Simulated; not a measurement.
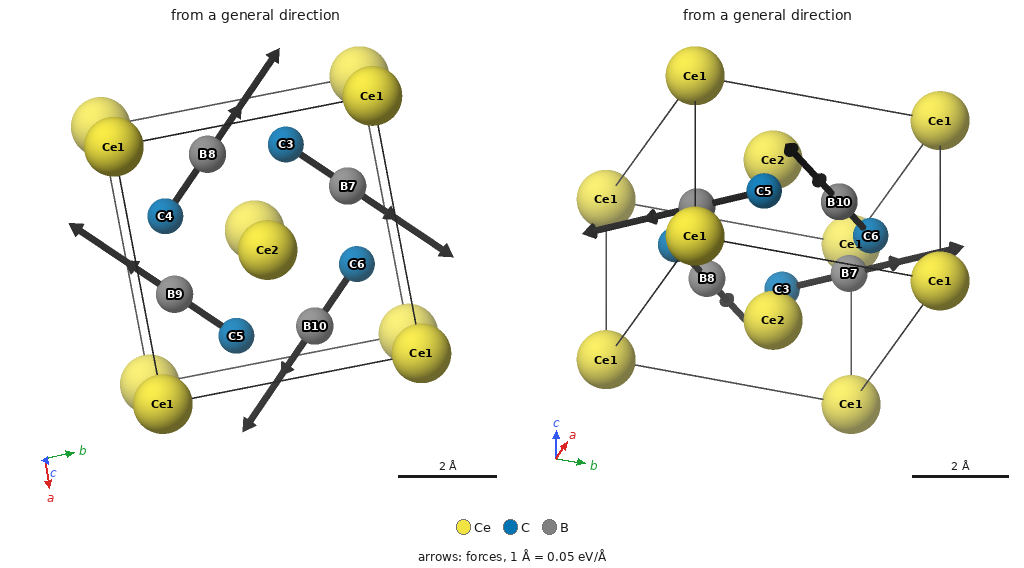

Crystal structure, spheres-only style, seen from two general directions. The frame is the simulation cell; atoms at its boundary are shown with their periodic copies. The arrows are the computed forces on the atoms.

System: CeB2C2. All computed values are from the program, DFT, PAW plane waves, PBE. Settings: wavefunction cutoff 420 eV, Brillouin-zone sampling on a 4×4×6 mesh, Fermi-Dirac smearing of 0.1 eV, no spin polarisation (a spin-restricted run, not always the ground state).

Question: Is this an equilibrium geometry?

Answer: No. The atoms still feel forces of up to about 0.12 eV/Å, above a usual threshold of 0.01 to 0.03 eV/Å.

Note that this is a structure as deposited in the Crystallography Open Database, scaled to 102.5 % of the listed volume, and that it hasn't been relaxed. It was run through an electronic-structure code as a DFT input.

Cost: the run behind this (10 atoms in its input) took 2.1 min of wall time on one thread (processor not recorded). The program was a development build.
